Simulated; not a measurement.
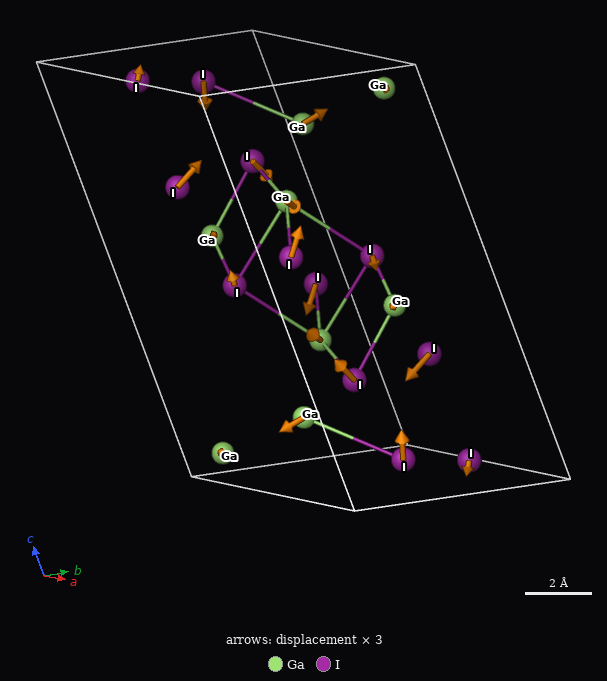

This is a relaxation of a crystal of Ga2I3 (built on the database_14 type). The starting structure is drawn; orange arrows show the displacements (the part carried along by the change of the cell is left out), 3 times their true length.

Style: ball-and-stick. Shown: the cell of the calculation, from a free direction.

Case: structure listed in a database for this formula (P2_1/c, No. 14).

Computed with DFT PBE, scalar-relativistic, plane waves, PAW.

The input:
```yaml
crystal:
  lattice:
    - [7.7629274836, 0.0, 0.0]
    - [0.0, 8.5939961, 0.0]
    - [-7.3875842638, 0.0, 11.8493520478]
  atoms:
    - { symbol: Ga, position: [0.12321331, 0.40470314, 0.55979397] }
    - { symbol: Ga, position: [0.72834805, 0.11103715, 0.19470976] }
    - { symbol: Ga, position: [0.27165195, 0.61103715, 0.30529024] }
    - { symbol: Ga, position: [0.12321331, 0.09529686, 0.05979397] }
    - { symbol: Ga, position: [0.87678669, 0.90470314, 0.94020603] }
    - { symbol: Ga, position: [0.27165195, 0.88896285, 0.80529024] }
    - { symbol: Ga, position: [0.72834805, 0.38896285, 0.69470976] }
    - { symbol: Ga, position: [0.87678669, 0.59529686, 0.44020603] }
    - { symbol: I, position: [0.4028527, 0.9799273, 0.2542836] }
    - { symbol: I, position: [0.5971473, 0.4799273, 0.2457164] }
    - { symbol: I, position: [0.6838772, 0.70484019, 0.53516269] }
    - { symbol: I, position: [0.6838772, 0.79515981, 0.03516269] }
    - { symbol: I, position: [0.4028527, 0.5200727, 0.7542836] }
    - { symbol: I, position: [0.95192357, 0.33028571, 0.09470931] }
    - { symbol: I, position: [0.5971473, 0.0200727, 0.7457164] }
    - { symbol: I, position: [0.04807643, 0.83028571, 0.40529069] }
    - { symbol: I, position: [0.95192357, 0.16971429, 0.59470931] }
    - { symbol: I, position: [0.3161228, 0.29515981, 0.46483731] }
    - { symbol: I, position: [0.3161228, 0.20484019, 0.96483731] }
    - { symbol: I, position: [0.04807643, 0.66971429, 0.90529069] }
basis:
  ecutwfc: 420
kpoints:
  mp_grid: { grid: [4, 4, 4] }
hamiltonian:
  xc: pbe
scf:
  occupations: { method: gaussian, width: 0.02 }
output:
  forces: true
  stress: true
  eigenvalues: true
  write_density: true
  write_potential: true
  elf: true
  volumetric_format: npy
relax:
  adjacent_minimum: "off"
  f_tol: 0.01
  max_steps: 80
  cell: { stress_tol: 0.05 }
```

Run as
```bash
dft run input.yaml --threads 4 --pin off --max-ram 10240MiB --backend cpu --events-out ev --progress --plain --runs-dir out
```

### Describe the change and its energy.

Over 11 accepted moves (13 points after the start) the energy falls by 7.5 meV per atom. Largest force component: 0.15 eV/Å at the start, 0.0053 eV/Å at the end. The pressure goes from 0.83 to 0.01 GPa. The line search rejected the trial step at point 7 of the run, counted from 0. At 1 point the geometry stayed and the basis and grid were re-selected for the new cell (energy shift of 0.6 meV per atom at most each time). The largest moves relative to the cell, 0.39 Å, are those of I9, I10, I13 and I15. I15 goes along [1 2 1]. Largest moves by element: I 0.39 Å, Ga 0.31 Å. The volume changes by +10.4 %, with a 7.763 → 8.018 Å (+3.3 %), b 8.594 → 8.532 Å (−0.7 %), c 13.964 → 14.536 Å (+4.1 %), β 121.9° → 118.6°. Near-neighbour distances that change, for instance: Ga2–I14 3.328 → 3.455 Å, Ga2–I12 3.411 → 3.344 Å, Ga2–I19 3.213 → 3.276 Å, Ga1–Ga8 2.398 → 2.455 Å. The space group stays P2_1/c (No. 14). The run took 13 min on 4 threads of Intel(R) Xeon(R) 6975P-C (Granite Rapids), on a shared host, peak memory 5.2 GiB.
